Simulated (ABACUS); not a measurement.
**A series of single points on NiO₂**

System: NiO₂ (C2/m, 3 atoms in the cell).
Method: Kohn-Sham DFT of a periodic cell, PBE, PseudoDojo NC SR 0.4.1 PBE standard, spin-polarised (ABACUS 3.10.1).

The 7 runs differ only in the geometry, by an even scaling of the cell at fixed fractional positions. The structure derives from an entry of the Crystallography Open Database.

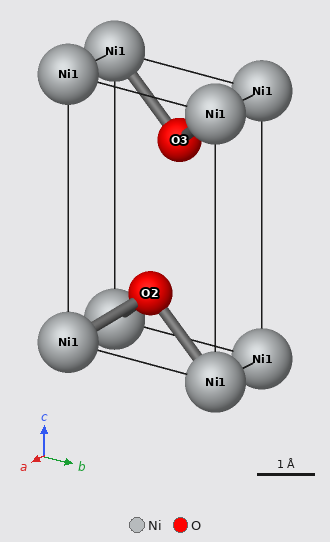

Figure 1. The structure of run 4 (ball-and-stick view of the reduced cell, seen slightly off an axis; atoms are numbered from 1 in the order of the input).

## Input of run 4
```
INPUT_PARAMETERS
suffix              NiO2
calculation         scf
basis_type          pw
pseudo_dir          ./
symmetry            1
dft_functional      pbe
ecutwfc             98
pseudo_rcut         10
nspin               2
nbands              20
ks_solver           dav
smearing_method     fd
smearing_sigma      0.00367493
scf_thr             1e-08
scf_nmax            100
mixing_type         broyden
mixing_beta         0.4
cal_force           1
cal_stress          1
kpar                4
```

## File STRU of run 4
```
ATOMIC_SPECIES
Ni 58.6934 Ni.upf
O 15.9990 O.upf

LATTICE_CONSTANT
1.8897261246

LATTICE_VECTORS
2.4377000000 -1.4070500000 0.0000000000
2.4377000000 1.4070500000 0.0000000000
-1.6073222799 0.0000000000 4.5253057372

ATOMIC_POSITIONS
Direct

Ni
0.0
1
0.0000000000 0.0000000000 0.0000000000 1 1 1 mag 1

O
0.0
2
0.2620000000 0.2620000000 0.7690000000 1 1 1 mag 0
0.7380000000 0.7380000000 0.2310000000 1 1 1 mag 0
```

## File KPT of run 4
```
K_POINTS
0
Gamma
11 11 6 0 0 0
```

Command:
```bash
OMP_NUM_THREADS=1 mpirun -np 4 abacus > log
```

Run 6 differs from it as follows:
```diff
-2.4377000000 -1.4070500000 0.0000000000
-2.4377000000 1.4070500000 0.0000000000
--1.6073222799 0.0000000000 4.5253057372
+2.4697786787 -1.4255659391 0.0000000000
+2.4697786787 1.4255659391 0.0000000000
+-1.6284736829 0.0000000000 4.5848560628
```

## Results, with one run withheld

| run | volume per atom (Å³) | free energy per atom, from the lowest run given (meV) | pressure (GPa) | gap on the mesh (eV) |
| --- | --- | --- | --- | --- |
| 1 | 9.727 | 0.00 | 0.72 | 0.73 |
| 2 | 9.934 | 1.75 | −3.36 | 0.71 |
| 3 | 10.141 | 8.47 | −6.99 | 0.69 |
| 4 | 10.348 | 19.61 | −10.20 | 0.67 |
| 5 | 10.555 | 34.65 | −13.05 | 0.65 |
| 6 | 10.762 | ? | ? | ? |
| 7 | 10.969 | 74.72 | −17.81 | 0.62 |

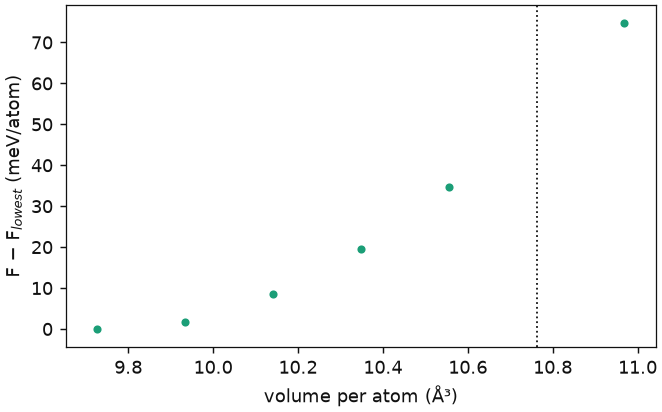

Figure 2. Free energy per atom of the runs given; the dotted line marks run 6.

Fit the runs given and predict run 6.

A cubic polynomial in V^(−2/3) (the Birch–Murnaghan form), fitted to the 6 runs given, misses them by under 0.01 meV per atom. With x = V^(−2/3) − 0.21171 Å⁻², it reads F = 14.685 − 4068.1 x + 2.7682e+05 x² + 4.6709e+05 x³ (meV per atom). At run 6 it gives 53.15 meV per atom, and the run itself gives 53.15. The slope of the fit gives a pressure −dF/dV of −15.56 GPa there, and the run prints −15.58 GPa. The fit has its minimum at 9.762 Å³ per atom, where V d²F/dV² gives 201 GPa. Cell shape and fractional positions are held, so this is the stiffness under even scaling; the relaxed bulk modulus wasn't computed and can be far lower in a crystal of layers, chains or molecules like this one. The gap on the mesh goes, without turning, from 0.73 eV in run 1 to 0.62 eV in run 7; run 6 has 0.64 eV. These are gaps of this functional on this mesh, which can miss the band edges; they aren't the measured gap.

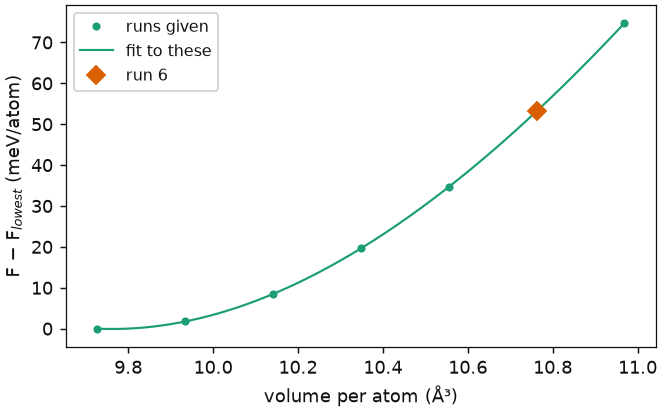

Figure 3. The fit and the withheld run.

## Some lines of the output (run 6)
```
[...]
 E_Fermi        0.5268324859         7.1679236992
 E_Fermi        0.5299273054         7.2100308798
 E_Fermi        0.5334660306         7.2581777054
 E_Fermi        0.5338119150         7.2628837043
 E_Fermi        0.5346377569         7.2741198594
 E_Fermi        0.5348782809         7.2773923561
 E_Fermi        0.5349941170         7.2789683877
 E_Fermi        0.5350109185         7.2791969833
 E_KS(sigma->0) -401.5375795615      -5463.1990431642
 E_Fermi        0.5350139538         7.2792382810
 final etot is -5463.1990622 eV
 EFERMI = 7.279238281 eV
 TOTAL-PRESSURE: -155.756855 KBAR
 !FINAL_ETOT_IS -5463.1990622133744182 eV
```

Notes: Semilocal DFT without U tends to delocalise the d electrons of such compounds and to underestimate the gap.

Cost: 7 timed runs behind this (PBE equation of state; inputs of 3 atoms) took 94 s to 1.7 min of wall time each (median 96 s), on 4 MPI ranks of Intel Xeon 6975P-C (Granite Rapids). The hosts were shared with other jobs, which can slow a run.
